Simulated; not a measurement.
System: PtTe, space group R-3m, 4 atoms in the primitive cell. The cell is scaled at fixed shape and fractional positions; at the middle volume, a = 3.963 Å, c = 19.983 Å (hexagonal axes). Method: PBEsol, built-in PAW, no spin polarisation, no spin-orbit coupling, 8×8×8 k mesh, 420 eV cutoff, Fermi-Dirac smearing of 0.05 eV.

It is a metal. At 22.65 Å³/atom some levels near the Fermi level are Z double above at +1.25 eV, L single above at +0.31 eV and L single below at −1.06 eV (named by k point, degeneracy and side).

How does each level move against the Fermi level from 21.29 Å³/atom to 24.01 Å³/atom?

Z double above goes from +1.37 to +1.14 eV, L single above stays near +0.31 eV and L single below goes from −1.16 to −0.96 eV.

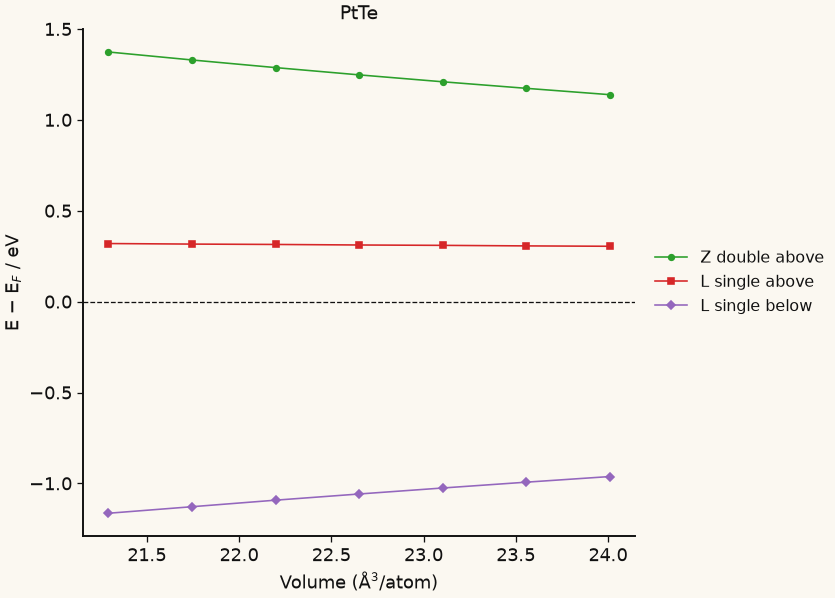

Levels at named k points against volume, from the Fermi level of each run. Each is named by its point, its degeneracy (spin aside) and its side of the Fermi level at the middle volume, where it is the nearest level on that side.

| volume | Z double above (eV) | L single above (eV) | L single below (eV) |
| --- | --- | --- | --- |
| 21.29 Å³/atom | 1.37 | 0.32 | −1.16 |
| 21.75 Å³/atom | 1.33 | 0.32 | −1.13 |
| 22.20 Å³/atom | 1.29 | 0.32 | −1.09 |
| 22.65 Å³/atom | 1.25 | 0.31 | −1.06 |
| 23.10 Å³/atom | 1.21 | 0.31 | −1.02 |
| 23.56 Å³/atom | 1.17 | 0.31 | −0.99 |
| 24.01 Å³/atom | 1.14 | 0.30 | −0.96 |

Spin-orbit coupling is left out, which matters for Pt and Te. The PAW data sets were made with another functional. The Fermi level is that of this mesh and smearing. The pressure runs from 9 to −7 GPa along the series.

Time and hardware: 7 timed runs behind this (PBEsol single point; inputs of 4 atoms) took 6.2 to 10 s of wall time each (median 8.9 s), on one thread of Intel Xeon at 2.3 GHz. Launch command: `dft run input.yaml --threads 1 --pin off --max-ram 3584MiB --backend cpu --events-out ev --progress --plain --runs-dir out`. The hosts were shared, and the program was a development build.
